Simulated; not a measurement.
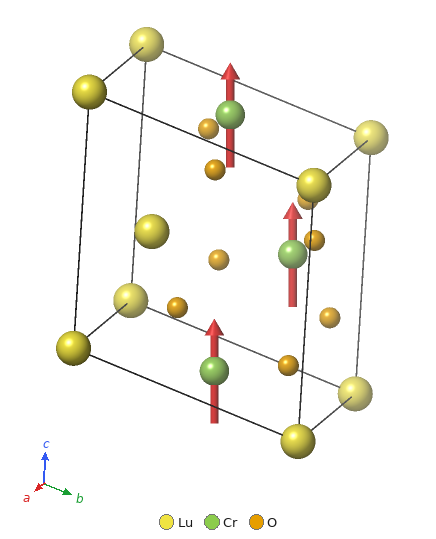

Crystal structure, spheres-only style, seen slightly off an axis. The box is the simulation cell; atoms on or close to its faces, edges and corners are drawn wherever they repeat. Arrows are the site magnetic moments above 0.25 μB (those induced on non-metal atoms are left out); longer means larger, and red and blue are up and down (without spin-orbit coupling the axis itself is arbitrary).

This is the lowest state found for LuCrO₄. The numbers come from DFT, PAW plane waves, PBE+U, using an energy cutoff of 420 eV, a 4×4×4 sampling of the Brillouin zone, Fermi-Dirac smearing of 0.12 eV, U = 2.31 eV and J = 0.45 eV on Cr d, collinear spins.

Q: Name the magnetic order and give the moments.

A: Ferromagnetic (within this cell). Site moments: 2 Cr +0.8 μB. The net spin moment of the whole cell is 2.0 μB, including what lies between the atoms and on sites without an arrow.

The cell started as a structure as deposited in the Crystallography Open Database, scaled to 101.8 % of the listed volume. It was relaxed with the program, DFT, PAW plane waves, PBE+U.

Time and hardware: the run behind this (12 atoms in its input) took 3.4 min on 2 threads of Arm Neoverse V2, with a peak memory of 0.74 GiB. The command was `dft run input.yaml --threads 2 --pin off --max-ram 4096MiB --backend cpu --events-out ev --progress --plain --runs-dir out`. The host was shared, so the time is rough. The program was a development build.
